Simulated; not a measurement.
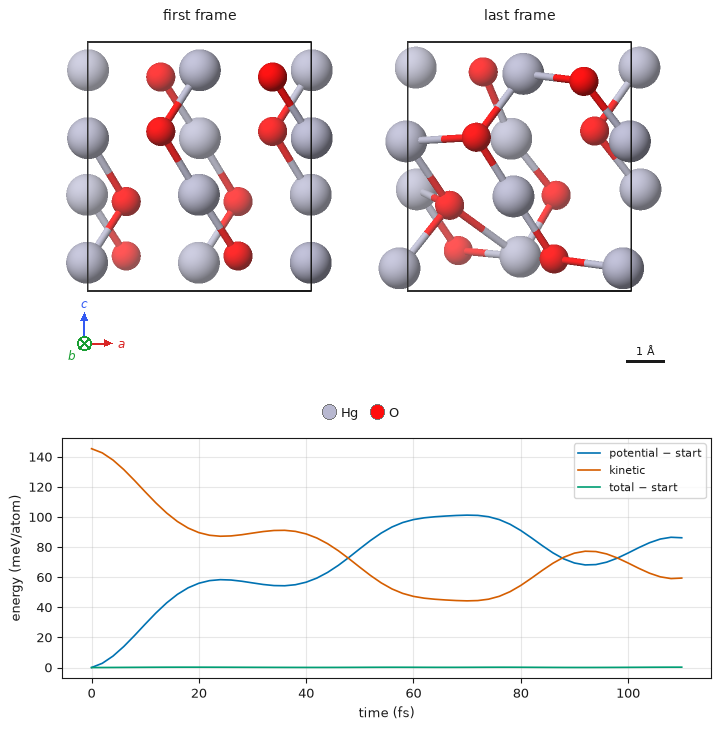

A Born-Oppenheimer molecular dynamics run of a 16-atom cell of HgO (set up in Pnma), 110 fs long. A ball-and-stick model of the simulation cell, seen along the b axis. Bonds to atoms that aren't drawn are left out.

Level of theory: DFT PBE+D3(BJ), scalar-relativistic, plane waves, PAW. Run with plane-wave cutoff 420 eV; k-point mesh 2 × 2 × 2; Fermi-Dirac smearing 0.103 eV; volume 1.04 times that of the reference cell; constant energy (NVE); velocities drawn for 1200 K; time step 2 fs.

Input
```yaml
crystal:
  lattice:
    - [0.0, 5.5934504366, -3.5682461043]
    - [0.0, -5.5934504366, -3.5682461043]
    - [-6.6999218215, 0.0, 0.0]
  atoms:
    - { symbol: Hg, position: [0.5022, 0.2522, 0.8864] }
    - { symbol: Hg, position: [0.0022, 0.7522, 0.8864] }
    - { symbol: Hg, position: [0.5022, 0.7522, 0.6136] }
    - { symbol: Hg, position: [0.0022, 0.2522, 0.6136] }
    - { symbol: Hg, position: [0.4978, 0.2478, 0.3864] }
    - { symbol: Hg, position: [0.9978, 0.7478, 0.3864] }
    - { symbol: Hg, position: [0.4978, 0.7478, 0.1136] }
    - { symbol: Hg, position: [0.9978, 0.2478, 0.1136] }
    - { symbol: O, position: [0.32725, 0.07725, 0.6408] }
    - { symbol: O, position: [0.82725, 0.57725, 0.6408] }
    - { symbol: O, position: [0.82725, 0.07725, 0.8592] }
    - { symbol: O, position: [0.32725, 0.57725, 0.8592] }
    - { symbol: O, position: [0.17275, 0.92275, 0.1408] }
    - { symbol: O, position: [0.67275, 0.42275, 0.1408] }
    - { symbol: O, position: [0.67275, 0.92275, 0.3592] }
    - { symbol: O, position: [0.17275, 0.42275, 0.3592] }
basis:
  ecutwfc: 420
kpoints:
  mp_grid: { grid: [2, 2, 2], shift: [0.5, 0.5, 0.5] }
hamiltonian:
  xc: pbe
  dispersion: d3bj
scf:
  occupations: { method: fermi_dirac, width: 0.1034 }
  lower_state_search: "off"
  convergence: { dr2_threshold: 1.0e-07 }
output:
  forces: true
  stress: true
md:
  timestep: 2.0
  n_steps: 55
  ensemble: nve
  temperature: 1200.0
  initial_velocities: maxwell_boltzmann
  seed: 71195
```

Run as
```bash
dft run input.yaml --threads 4 --pin off --max-ram 5120MiB --backend cpu --events-out ev --progress --plain --runs-dir out
```

> How well is the energy conserved, and can the run be trusted?

The total energy stays between 0 and 0.25 meV per atom of its start. A straight-line fit has a slope that amounts to +0.016 meV per atom over 110 fs (under 0.1 % of the mean kinetic energy), and the ripple about it is 0.2 % of the kinetic energy's fluctuation. With a drift under 2 % and a ripple under 7 %, the integration is accurate. Over the second half the temperature averages 483 K (spread ±96 K). The potential energy still changes at the end, so equilibrium isn't shown. The potential energy in the second half lies on average 87.1 meV per atom above the first frame. The mean pressure there is 2.2 GPa.

Timing: the PBE+D3(BJ) dynamics run behind this (16 atoms in its input) took 81 s of wall time on 4 threads (processor not recorded). The program was a development build.
